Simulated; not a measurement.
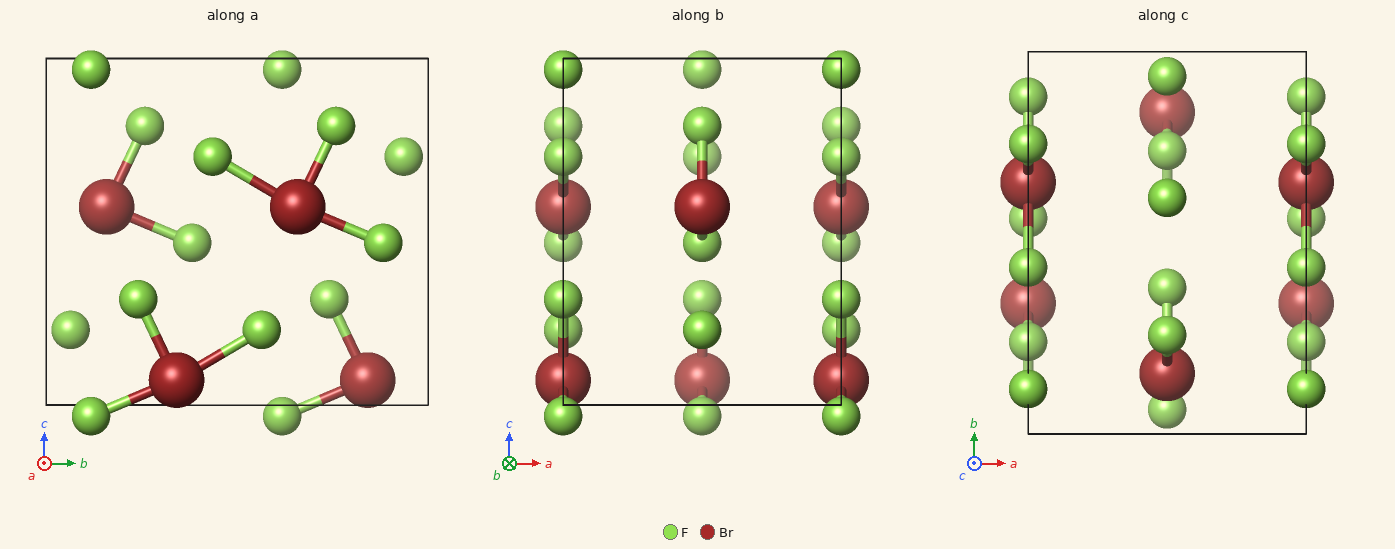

Structure drawing (ball-and-stick), viewed along the a axis, along the b axis and along the c axis. The edges of the conventional unit cell are marked.

**What composition does the cell have?**

BrF3. The cell holds 4 Br, 12 F, counting shared atoms by their share.

**Which of the 230 space groups is it?**

Cmc2_1 (No. 36), with F on 4a, F on 4a, F on 4a and Br on 4a.

**Give the coordination environment of Br.**

Each Br has three F in a distorted T-shaped arrangement.

**Give the coordination environment of F.**

Each F has one Br.

**Describe the connectivity.**

The bonds build separate BrF3 groups.

The picture shows a structure as deposited in the Crystallography Open Database; the geometry isn't optimised. It was run through an electronic-structure code as a DFT input.

At this level of theory the cell isn't at rest (compressed, at 8 GPa and force components up to 1.6 eV/Å), so its distances can differ from those at equilibrium, the more so the softer the solid.

The run behind this (8 atoms in its input) needed 71 s of wall time on one thread (processor not recorded). The program was a development build.
